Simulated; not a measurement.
System: ZrO₂, space group Fm-3m (No. 225).

Input file:
```
crystal:
  lattice:
    - [0.0, 2.4960011817, 2.4960011817]
    - [2.4960011817, 0.0, 2.4960011817]
    - [2.4960011817, 2.4960011817, 0.0]
  atoms:
    - { symbol: Zr, position: [0.0, 0.0, 0.0] }
    - { symbol: O, position: [0.25, 0.25, 0.25] }
    - { symbol: O, position: [0.75, 0.75, 0.75] }
basis:
  ecutwfc: 420
kpoints:
  mp_grid: { grid: [8, 8, 8] }
hamiltonian:
  xc: pbesol
scf:
  occupations: { method: fixed }
output:
  eigenvalues: true
phonons:
  method: dfpt
  dielectric: true
  rigid_motions: translations
  eigenvectors: true
```

Launched with:
```bash
dft run input.yaml --threads 1 --pin off --max-ram 3072MiB --backend cpu --events-out ev --progress --plain --runs-dir out
```

Calculation: optical phonons of an insulator on the approach to the zone centre along x, y and z with the field of polar modes, imaginary frequencies are negative; plane waves with PAW datasets. Level: PBEsol, no spin polarisation.

wave cutoff 420 eV; k mesh 8×8×8; occupations fixed; pressure 12 GPa.

Predict the polar optical modes, transverse and longitudinal, approaching the zone centre along x.

The transverse (TO, twofold) lines lie at 293.4 and the longitudinal (LO) ones at 683.6 cm⁻¹, the same along x, y and z by the cubic symmetry.

```
at  frequency (cm⁻¹)  degeneracy  dipole strength ((D/Å)²/amu)
 x             293.4           2                          64.5
 x             603.4           3                             0
 x             683.6           1                          32.3
```

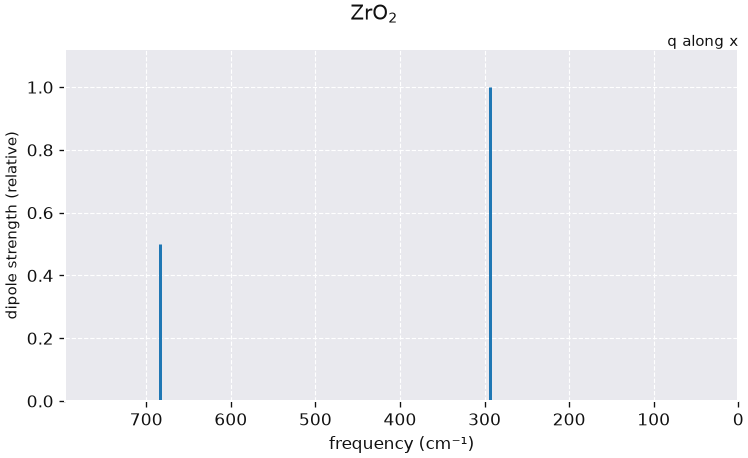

The spectrum is scaled to its strongest line.

Cost: the PBEsol phonon run behind this needed 23 s on one thread of Arm Neoverse V2, with a peak memory of 0.48 GiB. The host was shared, and the program was a development build.
